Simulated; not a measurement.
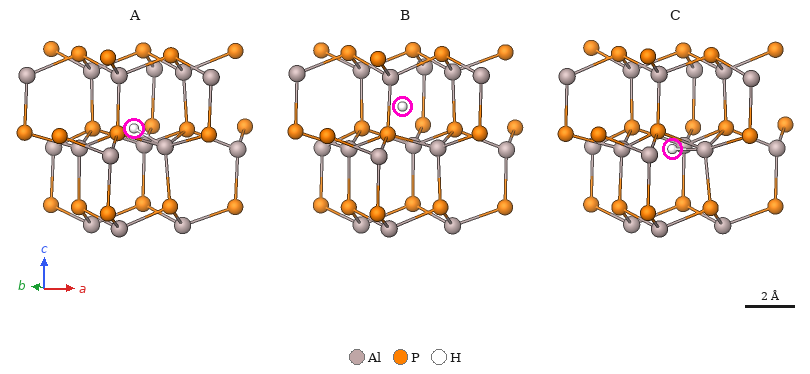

3 geometries from a converged minimum-energy path of a defect cell of composition Al16P16H (cell charge −1) (33 atoms in the cell), shuffled. Style: ball-and-stick. Shown: the atoms within 5.8 Å of the middle of the path, from a free direction. The moving atom is ringed, with any periodic copies. Bonds to atoms that aren't drawn are left out.

Theory: DFT PBEsol, scalar-relativistic, plane waves, PAW. Set-up: plane-wave cutoff 420 eV; k-point mesh 2 × 2 × 2; Gaussian smearing 0.02 eV; 3 movable images; climbing image.

Question: Which frame is the top of the path?

Answer: A. In order along the path, whose images run from 0 to 4: B (image 1, +0.56 eV), A (image 2, +1.21 eV), C (image 3, +0.50 eV). The H atom travels furthest, 3.18 Å from end to end, along −c, on a path that bends up to 0.13 Å away from the straight line. At the highest image its nearest neighbour (Al) is 1.86 Å away, against 1.89 Å at the start, and the surrounding atoms stand up to 0.27 Å off the mean of their end positions.

Limits of the set-up: the periodic images lie only 7.7 Å apart, so the values are limited by the cell's size; the cell is charged, on a uniform background, and energies carry no finite-size correction.

The run took 2.2 min on 4 threads of AMD EPYC 9R45 96-Core Processor (Zen 5) (shared host), peak memory 3 GiB.
